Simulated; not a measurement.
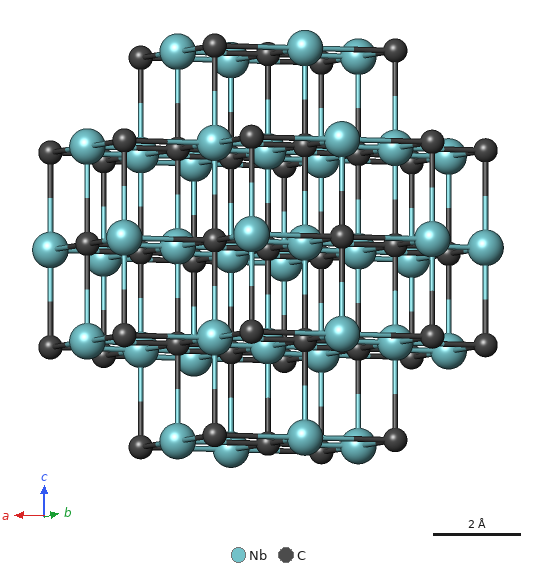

This is the input geometry for a relaxation of solid NbC (built on the database_225 type) (coarse preliminary run). Style: ball-and-stick. Shown: the conventional cell (4 times the calculation's cell), from a free direction. Lengths and directions refer to the drawn axes.

Case: structure listed in a database for this formula (Fm-3m, No. 225).

Computed with DFT PBE, scalar-relativistic, plane waves, PAW.

Input
```yaml
crystal:
  lattice:
    - [0.0, 2.2540454612, 2.2540454612]
    - [2.2540454612, 0.0, 2.2540454612]
    - [2.2540454612, 2.2540454612, 0.0]
  atoms:
    - { symbol: Nb, position: [0.0, 0.0, 0.0] }
    - { symbol: C, position: [0.5, 0.5, 0.5] }
basis:
  ecutwfc: 420
kpoints:
  mp_grid: { grid: [6, 6, 6] }
hamiltonian:
  xc: pbe
scf:
  occupations: { method: gaussian, width: 0.1 }
  lower_state_search: "off"
output:
  forces: true
  stress: true
  eigenvalues: true
relax:
  adjacent_minimum: "off"
  f_tol: 0.04
  max_steps: 70
  cell: { stress_tol: 0.4 }
```

Run as
```bash
dft run input.yaml --threads 1 --pin off --max-ram 2560MiB --backend cpu --events-out ev --progress --plain --runs-dir out
```

> What does the optimiser find from here?

After 2 accepted moves (3 points after the start) the energy has fallen by 5.7 meV per cell of the calculation. All forces vanish by symmetry, so only the cell relaxes. The pressure goes from −4.76 to −0.09 GPa. At 1 point the geometry stayed and the basis and grid were re-selected for the new cell (energy shift of 0.4 meV per cell of the calculation at most each time). No atom moves by more than 0.005 Å relative to the cell. The drawn cell changes as follows: a = b = c 4.508 → 4.484 Å (−0.5 %); the volume changes by −1.6 %. Some distances before and after: Nb1–Nb1 3.188 → 3.171 Å, Nb1–C2 2.254 → 2.242 Å. The space group stays Fm-3m (No. 225).

The PBE cell relaxation behind this (2 atoms in its input) took 2.5 s on one thread of Arm Neoverse V1, with a peak memory of 0.27 GiB. The host was shared, so the time is rough. The program was a development build.
